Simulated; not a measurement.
# C: geometry relaxation (part 2 of 2)

The same run, continued: C (Fd-3m, 2 atoms in the cell); DFT PBE, scalar-relativistic, plane waves, PAW, no spin polarisation; cutoff 420 eV, 8×8×8 k-mesh, Gaussian smearing of 0.1 eV. The structure was made by swapping elements on the sites of another compound; it need not be a known phase. It belongs to a series of runs on one base structure; here: Si -> C on all its sites, cell and atoms relaxed.

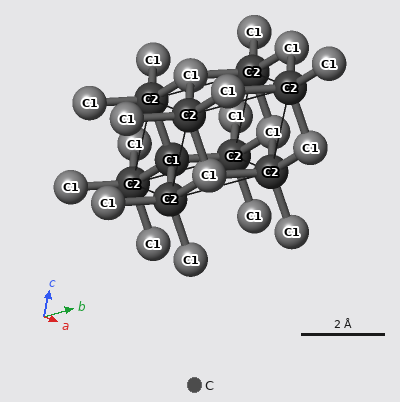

**Figure 1.** The geometry at step 4 of the log (ball-and-stick view of the cell of the calculation, seen slightly off an axis; neighbours outside the cell are drawn fainter; atoms are numbered from 1 in the order of the input).

## Output, continued
```
relax step   7: F+E_penalty+E_count = -501.61496556 eV  Δ(F+E_penalty+E_count) = +7.197e-3 eV  max|allowed force component| = 1.850e-16 eV/Å  Δτ_max = 0.0000 Å  P = -0.694 GPa  Ω = 11.409 Å³  stress off target by 6.94e-1 GPa  SCF on the basis re-selected at this cell (its energy is not comparable with the rows above)  (6 SCF iters)
basis re-selected at this cell: Δ(F+E_penalty+E_count) = +7.197e-3 eV, ΔP = -0.696 GPa vs the last step (what re-selecting the basis moved, of the pressure what is left beyond the Pulay correction that the steps carried, after the strain that the cell walked since its last selection, with what the two solves' SCF thresholds leave and, on support functions, any second-order correction that the steps lacked; it is no measure of the basis error at this ecutwfc). The dense FFT grid was sized anew with the basis: this SCF ran on 18×18×18 points, the steps before it on 24×24×24, so part of this shift can come from that change (see relax.cell in the input reference). This SCF's stress stands 6.94e-1 GPa from its target on what of the cell is left free (relax.cell.stress_tol is 5.00e-1 GPa) and its largest allowed force component is 1.85e-16 eV/Å (relax.f_tol is 5.00e-2 eV/Å): not within both, so this SCF does not close the relaxation
Crystal: 2 atoms, lattice volume = 11.390 Å³
iter 1 solved again at ethr=2.09e-7 eV; its pass at ethr=3.10e-3 eV (dr2=1.67e-5 eV) is discarded
SCF iter   1: F=—  HF=-501.615128 eV  |F-HF|=—  |Δ(HF+E_count)|=         —  Δρ=4.07e-4  dr2=1.61e-5  ethr=2.09e-7  ⟨swp⟩=1.0  Hψ=1634  notcnv=0
preconditioner: auto → none  [insulator: Δε(μ)=4.133 eV  Ē_g=19.570 eV  σ=0.100 eV  W_gap=1.00  n_scr=0 (ndim 8)  ℏωp=31.1 eV  f_vac=0.000  D(μ)=0.00/eV (n_scr^D=0)  ε∞_Penn≈3.5]
SCF iter   2: F=—  HF=-501.615124 eV  |F-HF|=—  |Δ(HF+E_count)|=   4.09e-6  Δρ=1.64e-4  dr2=2.74e-6  ethr=2.02e-7  ⟨swp⟩=1.0  Hψ=232  notcnv=0
iter 3 did not close the SCF: its close was put off for the readings that it lacked (scf_convergence_deferred on its scf_iter line)
SCF iter   3: F=-501.615123 eV  HF=-501.615123 eV  |F-HF|=1.14e-8  |Δ(HF+E_count)|=   7.32e-7  Δρ=1.44e-5  dr2=1.65e-8  ethr=3.42e-8  ⟨swp⟩=2.0  Hψ=348  notcnv=0
iter 4 did not close the SCF: its close was put off for the readings that it lacked (scf_convergence_deferred on its scf_iter line)
SCF iter   4: F=-501.615123 eV  HF=-501.615123 eV  |F-HF|=7.35e-10  |Δ(HF+E_count)|=   1.35e-8  Δρ=4.09e-6  dr2=1.63e-9  ethr=2.07e-10  ⟨swp⟩=2.1  Hψ=347  notcnv=0
iter 5 did not close the SCF: its close was put off for the readings that it lacked (scf_convergence_deferred on its scf_iter line)
SCF iter   5: F=-501.615123 eV  HF=-501.615123 eV  |F-HF|=1.07e-11  |Δ(HF+E_count)|=  5.42e-10  Δρ=4.97e-7  dr2=2.33e-11  ethr=2.04e-11  ⟨swp⟩=2.0  Hψ=347  notcnv=0
SCF iter   6: F=-501.615123 eV  HF=-501.615123 eV  |F-HF|=1.14e-13  |Δ(HF+E_count)|=  9.27e-12  Δρ=3.92e-8  dr2=1.34e-13  ethr=1.00e-12  ⟨swp⟩=1.0  Hψ=580  notcnv=0
SCF 8 converged in 6 iterations: F = -501.615123 eV  dr2 = 1.34e-13
relax step   8: F+E_penalty+E_count = -501.61512310 eV  Δ(F+E_penalty+E_count) = -1.575e-4 eV  max|allowed force component| = 2.220e-16 eV/Å  Δτ_max = 0.0000 Å  P = +0.012 GPa  Ω = 11.390 Å³  energy of the carried Pulay correction = +1.187e-4 eV  (6 SCF iters, dr2 threshold 2.00e-7 eV, accepted)
iter 1 solved again at ethr=2.38e-8 eV; its pass at ethr=3.10e-3 eV (dr2=1.90e-6 eV) is discarded
SCF iter   1: F=—  HF=-501.615024 eV  |F-HF|=—  |Δ(HF+E_count)|=         —  Δρ=1.19e-5  dr2=2.28e-9  ethr=2.38e-8  ⟨swp⟩=3.2  Hψ=2244  notcnv=0
preconditioner: auto → none  [insulator: Δε(μ)=4.131 eV  Ē_g=19.571 eV  σ=0.100 eV  W_gap=1.00  n_scr=0 (ndim 8)  ℏωp=31.1 eV  f_vac=0.000  D(μ)=0.00/eV (n_scr^D=0)  ε∞_Penn≈3.5]
iter 2 did not close the SCF: its close was put off for the readings that it lacked (scf_convergence_deferred on its scf_iter line)
SCF iter   2: F=-501.615025 eV  HF=-501.615025 eV  |F-HF|=1.69e-9  |Δ(HF+E_count)|=   3.24e-7  Δρ=5.92e-6  dr2=5.16e-10  ethr=2.85e-11  ⟨swp⟩=2.3  Hψ=349  notcnv=0
iter 3 did not close the SCF: its close was put off for the readings that it lacked (scf_convergence_deferred on its scf_iter line)
SCF iter   3: F=-501.615025 eV  HF=-501.615025 eV  |F-HF|=5.12e-12  |Δ(HF+E_count)|=   1.77e-9  Δρ=3.12e-7  dr2=2.17e-12  ethr=6.45e-12  ⟨swp⟩=2.1  Hψ=345  notcnv=0
iter 4 did not close the SCF: its close was put off for the readings that it lacked (scf_convergence_deferred on its scf_iter line)
SCF iter   4: F=-501.615025 eV  HF=-501.615025 eV  |F-HF|=0.00e0  |Δ(HF+E_count)|=  5.51e-12  Δρ=8.98e-9  dr2=5.06e-15  ethr=1.00e-12  ⟨swp⟩=1.0  Hψ=232  notcnv=0
iter 5 did not close the SCF: its close was put off for the readings that it lacked (scf_convergence_deferred on its scf_iter line)
SCF iter   5: F=-501.615025 eV  HF=-501.615025 eV  |F-HF|=2.27e-13  |Δ(HF+E_count)|=  2.27e-13  Δρ=2.96e-9  dr2=5.06e-16  ethr=1.00e-12  ⟨swp⟩=1.0  Hψ=232  notcnv=0
SCF iter   6: F=-501.615025 eV  HF=-501.615025 eV  |F-HF|=1.14e-13  |Δ(HF+E_count)|=  2.27e-13  Δρ=5.53e-10  dr2=9.50e-18  ethr=1.00e-12  ⟨swp⟩=1.0  Hψ=580  notcnv=0
SCF 9 converged in 6 iterations: F = -501.615025 eV  dr2 = 9.50e-18
relax step   9: F+E_penalty+E_count = -501.61502479 eV  Δ(F+E_penalty+E_count) = +9.831e-5 eV  max|allowed force component| = 1.457e-16 eV/Å  Δτ_max = 0.0000 Å  P = +0.001 GPa  Ω = 11.390 Å³  stress off target by 7.09e-4 GPa  SCF on the basis re-selected at this cell (its energy is not comparable with the rows above)  (6 SCF iters)
```

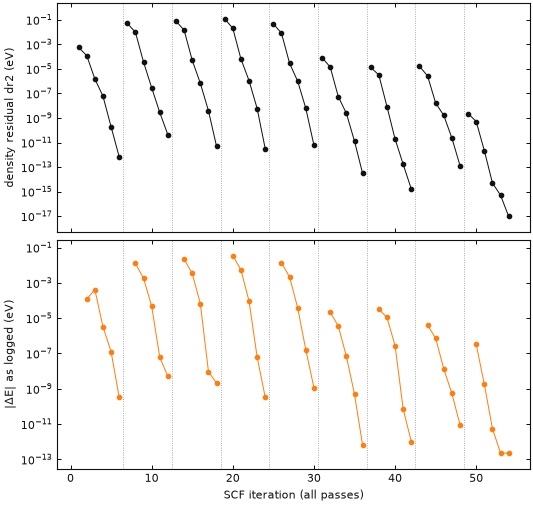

**Figure 2.** Convergence of the self-consistent field: density residual dr2 and size of the energy change against the SCF iteration. The dotted lines part the SCF passes of the relaxation: geometry steps, rejected trials and re-solves on a re-selected basis. The 9 passes take 6 iterations each, 54 in all.

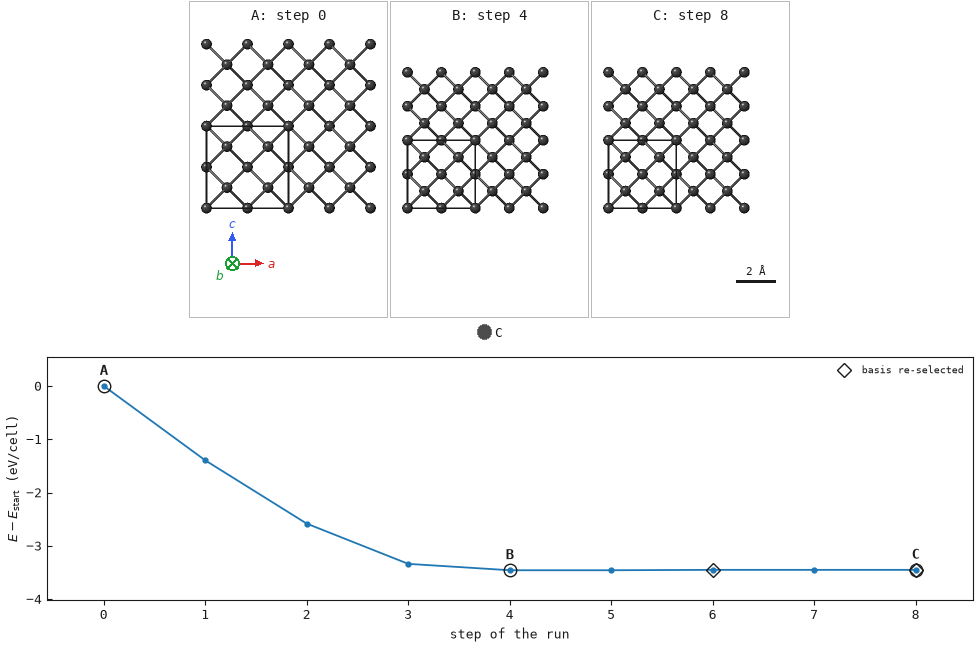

**Figure 3.** Frames of the relaxation (ball-and-stick view of the cell 4 times as large as that of the calculation, set on its symmetry axes, repeated 2 × 1 × 2, along the b axis) above the curves, on which the letters mark them (the first geometry is step 0 here and step 1 in the log).

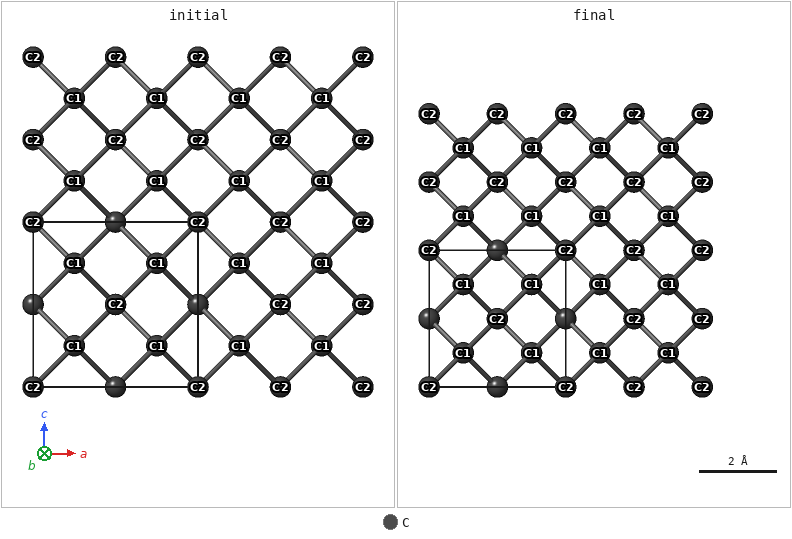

**Figure 4.** Before (left) and after (right) the relaxation, at one scale (ball-and-stick view of the cell 4 times as large as that of the calculation, set on its symmetry axes, repeated 2 × 1 × 2, along the b axis). After 6 geometry steps the energy has fallen by 3.451 eV per cell of the calculation. All forces vanish by symmetry, so only the cell relaxes. The pressure goes from −78.49 to 0.00 GPa. No atom moves by more than 0.005 Å relative to the cell. The volume changes by −43.1 %, with a = b = c 4.311 → 3.572 Å (−17.2 %). Among the contacts that change: C1–C2 1.867 → 1.547 Å. The space group stays Fd-3m (No. 227). The energy change given includes the shifts at the re-selections in mid-walk, which come without any move. A last SCF at the same geometry on a re-selected plane-wave basis shifts the energy by +0.1 meV per cell of the calculation. (Atoms are counted from 1 in the order of the input.)

```
basis re-selected at this cell: Δ(F+E_penalty+E_count) = +9.831e-5 eV, ΔP = -0.011 GPa vs the last step (what re-selecting the basis moved, of the pressure what is left beyond the Pulay correction that the steps carried, after the strain that the cell walked since its last selection, with what the two solves' SCF thresholds leave and, on support functions, any second-order correction that the steps lacked; it is no measure of the basis error at this ecutwfc). This SCF's stress stands 7.09e-4 GPa from its target on what of the cell is left free (relax.cell.stress_tol is 5.00e-1 GPa) and its largest allowed force component is 1.46e-16 eV/Å (relax.f_tol is 5.00e-2 eV/Å): within both
SCF converged after 6 iterations
Free energy (F): -501.615025 eV
Harris-Foulkes:  -501.615025 eV  (|F-HF|=1.14e-13)
Internal energy: -501.615025 eV  (E = F + TS)
E sigma→0 (E₀):  -501.615025 eV
Fermi energy:    15.307490 eV
--- Per-component energies (eV) ---
  E_band       = 34.319021
  E_kinetic    = 184.258495
  E_local      = -122.707373  (includes V_loc(G=0)·N_el)
  E_nonlocal   = 53.266775
  E_hartree    = 26.828762
  E_xc         = -97.357192
  E_vxc        = -120.859574  (∫ρ·V_xc dr)
  E_paw        = -198.420168  (= ΣΔE_a)
  E_vpaw       = -13.296843  (= ΣTr[D̂ρ^β])
  E_aug_tail   = 0.000018  (compensation charges beyond the density's cutoff)
  E_ewald      = -347.484342
  E_smearing   = -0.000000  (= −TS)
  E_closure    = -0.000000  (closes the sum)
  Σ components = -501.615025   (vs F -501.615025, Δ=0.00e0)
--- Forces (eV/Å), atoms counted from 1 ---
  atom   1  C     -0.00000000     0.00000000     0.00000000
  atom   2  C      0.00000000    -0.00000000    -0.00000000
  max |Σ_I F_I| component: 4.16e-17 eV/Å
--- Stress (GPa, compression-positive) ---
        0.000709       0.000000      -0.000000
        0.000000       0.000709       0.000000
       -0.000000       0.000000       0.000709
  P = ⅓ Tr σ = 0.0007 GPa (0.007 kbar)
--- Band table (eV; the first three rows and the last of 29) ---
  k-point 0: bands = ["-8.1812", "13.2429", "13.2429", "13.2429", "18.8252", "18.8252", "18.8252", "26.4271"]
  k-point 1: bands = ["-7.7505", "10.8335", "12.5909", "12.5909", "19.6793", "19.6793", "20.0985", "26.8058"]
  k-point 2: bands = ["-6.4715", "6.6687", "11.4998", "11.4998", "21.0172", "21.0172", "21.3428", "27.7760"]
  k-point 28: bands = ["1.2882", "1.2882", "4.9509", "4.9509", "23.8472", "23.8472", "25.4934", "25.4934"]
--- Relaxed structure (7 steps of the walk, 7 accepted, 2 SCFs on fresh bases) ---
  F+E_penalty+E_count = -501.61502479 eV   max|allowed force component| = 1.457e-16 eV/Å   (the final SCF, on the basis selected at the relaxed cell)
  cell:  # Å, volume = 11.3905 Å³
    - [7.085745630328627e-34, 1.785818187126428, 1.785818187126428]
    - [1.785818187126428, 3.5189974131353178e-34, 1.785818187126428]
    - [1.785818187126428, 1.785818187126428, -2.4839938660365997e-34]
  atoms:
    - { symbol: C, position: [0.25, 0.25, 0.25] }
    - { symbol: C, position: [-4.0017225006109704e-35, 1.0236964536446672e-35, -4.0017225006109715e-35] }
```

## Trajectory as extended XYZ (Å, eV, eV/Å), 9 frames, from step=1 to step=9
```
2
Lattice="0.0000 2.1557 2.1557 2.1557 0.0000 2.1557 2.1557 2.1557 0.0000" Properties=species:S:1:pos:R:3:forces:R:3 step=1 energy=-498.16365 pressure_GPa=-78.49
C     1.0779    1.0779    1.0779    0.0000   0.0000   0.0000
C     0.0000    0.0000    0.0000    0.0000   0.0000   0.0000
2
Lattice="0.0000 2.0506 2.0506 2.0506 0.0000 2.0506 2.0506 2.0506 0.0000" Properties=species:S:1:pos:R:3:forces:R:3 step=2 energy=-499.55950 pressure_GPa=-79.37
C     1.0253    1.0253    1.0253    0.0000   0.0000   0.0000
C     0.0000    0.0000    0.0000    0.0000   0.0000   0.0000
2
Lattice="0.0000 1.9455 1.9455 1.9455 0.0000 1.9455 1.9455 1.9455 0.0000" Properties=species:S:1:pos:R:3:forces:R:3 step=3 energy=-500.74710 pressure_GPa=-67.57
C     0.9728    0.9728    0.9728    0.0000   0.0000   0.0000
C     0.0000    0.0000    0.0000    0.0000   0.0000   0.0000
2
Lattice="0.0000 1.8404 1.8404 1.8404 0.0000 1.8404 1.8404 1.8404 0.0000" Properties=species:S:1:pos:R:3:forces:R:3 step=4 energy=-501.50235 pressure_GPa=-32.42
C     0.9202    0.9202    0.9202    0.0000   0.0000   0.0000
C     0.0000    0.0000    0.0000    0.0000   0.0000   0.0000
2
Lattice="0.0000 1.7846 1.7846 1.7846 0.0000 1.7846 1.7846 1.7846 0.0000" Properties=species:S:1:pos:R:3:forces:R:3 step=5 energy=-501.62216 pressure_GPa=1.57
C     0.8923    0.8923    0.8923    0.0000   0.0000   0.0000
C     0.0000    0.0000    0.0000    0.0000   0.0000   0.0000
2
Lattice="0.0000 1.7868 1.7868 1.7868 0.0000 1.7868 1.7868 1.7868 0.0000" Properties=species:S:1:pos:R:3:forces:R:3 step=6 energy=-501.62216 pressure_GPa=0.00
C     0.8934    0.8934    0.8934    0.0000   0.0000   0.0000
C     0.0000    0.0000    0.0000    0.0000   0.0000   0.0000
2
Lattice="0.0000 1.7868 1.7868 1.7868 0.0000 1.7868 1.7868 1.7868 0.0000" Properties=species:S:1:pos:R:3:forces:R:3 step=7 energy=-501.61497 pressure_GPa=-0.69
C     0.8934    0.8934    0.8934    0.0000   0.0000   0.0000
C     0.0000    0.0000    0.0000    0.0000   0.0000   0.0000
2
Lattice="0.0000 1.7858 1.7858 1.7858 0.0000 1.7858 1.7858 1.7858 0.0000" Properties=species:S:1:pos:R:3:forces:R:3 step=8 energy=-501.61512 pressure_GPa=0.01
C     0.8929    0.8929    0.8929    0.0000   0.0000   0.0000
C     0.0000    0.0000    0.0000    0.0000   0.0000   0.0000
2
Lattice="0.0000 1.7858 1.7858 1.7858 0.0000 1.7858 1.7858 1.7858 0.0000" Properties=species:S:1:pos:R:3:forces:R:3 step=9 energy=-501.61503 pressure_GPa=0.00
C     0.8929    0.8929    0.8929    0.0000   0.0000   0.0000
C     0.0000    0.0000    0.0000    0.0000   0.0000   0.0000
```

This output came from the following input.

## Input file
```yaml
crystal:
  lattice:
    - [0.0, 2.1557119985, 2.1557119985]
    - [2.1557119985, 0.0, 2.1557119985]
    - [2.1557119985, 2.1557119985, 0.0]
  atoms:
    - { symbol: C, position: [0.25, 0.25, 0.25] }
    - { symbol: C, position: [0.0, 0.0, 0.0] }
basis:
  ecutwfc: 420
kpoints:
  mp_grid: { grid: [8, 8, 8] }
hamiltonian:
  xc: pbe
scf:
  occupations: { method: gaussian, width: 0.1 }
output:
  forces: true
  stress: true
  eigenvalues: true
relax:
  adjacent_minimum: "off"
  f_tol: 0.05
  max_steps: 60
  cell: { stress_tol: 0.5 }
```

Launched with:
```bash
dft run input.yaml --threads 1 --pin off --max-ram 2560MiB --backend cpu --events-out ev --progress --plain --runs-dir out
```

## Key numbers

```tsv
quantity	value
outcome	converged
space group (tolerance 0.01 Å)	Fd-3m (227)
electrons treated	8
free energy	−501.6150 eV
Fermi energy	15.307 eV
gap on the k-point mesh	4.13 eV
pressure	0.00 GPa
final volume	11.39 Å³
largest force (length of the vector) at the end	under 0.001 eV/Å
final cell	a = 2.526 Å, b = 2.526 Å, c = 2.526 Å, α = 60.00°, β = 60.00°, γ = 60.00°
hardware	1 thread of Arm Neoverse N1, 80 GiB of memory available, shared host
wall time	6.2 s
peak memory	0.25 GiB
```
